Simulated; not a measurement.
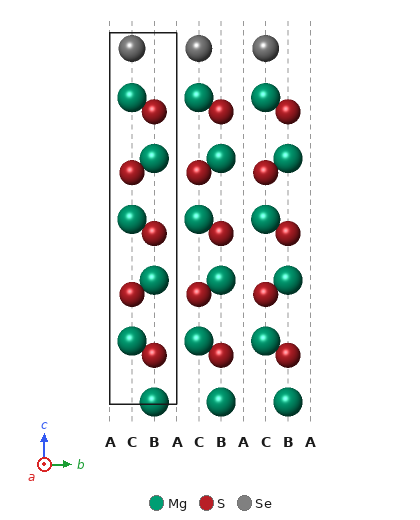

Projection along an edge of the hexagonal mesh, stacking direction c upwards. The dashed lines mark the three columns A (0, 0), B (1/3, 2/3) and C (2/3, 1/3). The sequence starts with the first layer at or above the cell's origin.

Mg₆SeS₅: coordinates from a relaxation with the program, DFT PBE, scalar-relativistic, plane waves, PAW.

> Read off the stacking sequence over one period.

Mg(B) – S(B) – Mg(C) – S(C) – Mg(B) – S(B) – Mg(C) – S(C) – Mg(B) – S(B) – Mg(C) – Se(C) (twelve layers in 19.66 Å).

> How are the S and Se layers alone stacked?

S and Se layers alone: BCBCBC, the hexagonal close-packed type.

> Which positions between or in the S and Se layers do the other atoms fill?

Mg: six tetrahedral sites (per hexagonal cell).

Heights of the layers:

```json
{"layer": "1", "atoms (column)": "Mg(B)", "height (Å)": "0.12", "to next (Å)": "2.47"}
{"layer": "2", "atoms (column)": "S(B)", "height (Å)": "2.59", "to next (Å)": "0.75"}
{"layer": "3", "atoms (column)": "Mg(C)", "height (Å)": "3.34", "to next (Å)": "2.47"}
{"layer": "4", "atoms (column)": "S(C)", "height (Å)": "5.81", "to next (Å)": "0.75"}
{"layer": "5", "atoms (column)": "Mg(B)", "height (Å)": "6.56", "to next (Å)": "2.47"}
{"layer": "6", "atoms (column)": "S(B)", "height (Å)": "9.04", "to next (Å)": "0.75"}
{"layer": "7", "atoms (column)": "Mg(C)", "height (Å)": "9.79", "to next (Å)": "2.47"}
{"layer": "8", "atoms (column)": "S(C)", "height (Å)": "12.26", "to next (Å)": "0.75"}
{"layer": "9", "atoms (column)": "Mg(B)", "height (Å)": "13.01", "to next (Å)": "2.47"}
{"layer": "10", "atoms (column)": "S(B)", "height (Å)": "15.48", "to next (Å)": "0.75"}
{"layer": "11", "atoms (column)": "Mg(C)", "height (Å)": "16.23", "to next (Å)": "2.60"}
{"layer": "12", "atoms (column)": "Se(C)", "height (Å)": "18.83", "to next (Å)": "0.94"}
```

Time and hardware: the PBE cell relaxation behind this (12 atoms in its input) took 63 s (wall time) on 2 threads of Intel Xeon Platinum 8488C (Sapphire Rapids), with a peak memory of 0.8 GiB. The command was `dft run input.yaml --threads 2 --pin off --max-ram 5120MiB --backend cpu --events-out ev --progress --plain --runs-dir out`. The host was shared, so the time is rough. The program was a development build.
